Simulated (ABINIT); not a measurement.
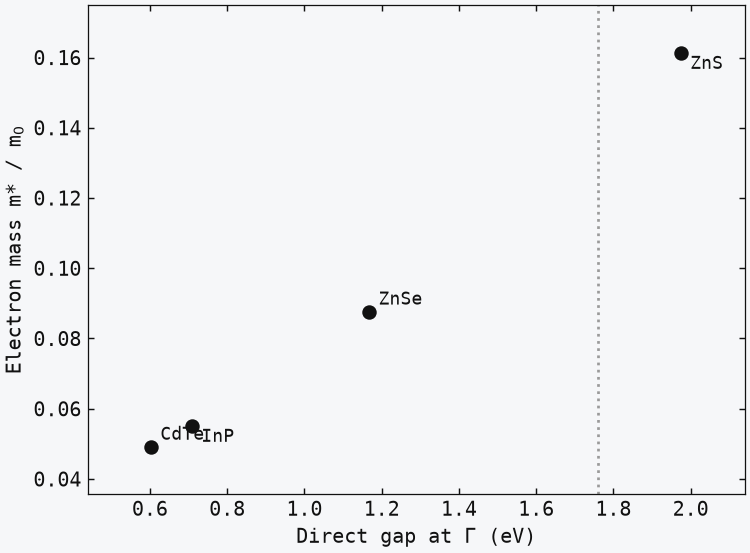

Electron mass at the conduction-band bottom at Γ (harmonic mean of the principal masses, from density-functional perturbation theory in ABINIT) against the direct gap on the same cell, functional and potentials, for zincblende compounds. No spin polarisation, no spin-orbit coupling; potentials: PseudoDojo NC SR LDA v0.4.1 standard, PseudoDojo NC SR PBE v0.4.1 standard and PseudoDojo NC SR PBEsol v0.4.1 standard.

| compound | functional | a (Å) | gap at Γ (eV) | m*/m0 |
| --- | --- | --- | --- | --- |
| CdTe | LDA | 6.410 | 0.604 | 0.049 |
| InP | PBE | 5.861 | 0.710 | 0.055 |
| ZnSe | PBEsol | 5.668 | 1.168 | 0.088 |
| ZnS | PBEsol | 5.404 | 1.975 | 0.161 |

**GaN (PBE, a = 4.507 Å) has a gap of 1.759 eV (dotted line). Estimate its electron mass.**

The two-band k·p rule m0/m* = 1 + Ep/Eg turns each pair into an energy Ep: CdTe 11.7, InP 12.1, ZnSe 12.2 and ZnS 10.3 eV, with a median of 11.9 eV. So the mass grows with the gap, as one nearly common Ep implies. With the median, m*/m0 = 1/(1 + 11.9/1.759) = 0.129. The run gives 0.158 (Ep = 9.4 eV), so the estimate is 19 % low.

This Ep is only what the two-band rule gives at this level of theory; tabulated Kane energies are larger. An understated gap makes such a mass too light. Spin-orbit coupling is left out, which matters for Te, In and Se. The usual form of GaN is wurtzite.

Time and hardware: 10 timed runs behind this (inputs of 2 atoms) needed 19 s to 4.4 min of wall time each (median 36 s), on 1 to 4 threads or MPI ranks of various AMD EPYC, Arm Neoverse and Intel Xeon processors. For example: LDA single point, 20 s on 4 MPI ranks; PBEsol single point (2 runs), 21 to 51 s each on 1 to 4 threads or MPI ranks. This isn't a like-for-like benchmark. The hosts were shared, so the times are rough.
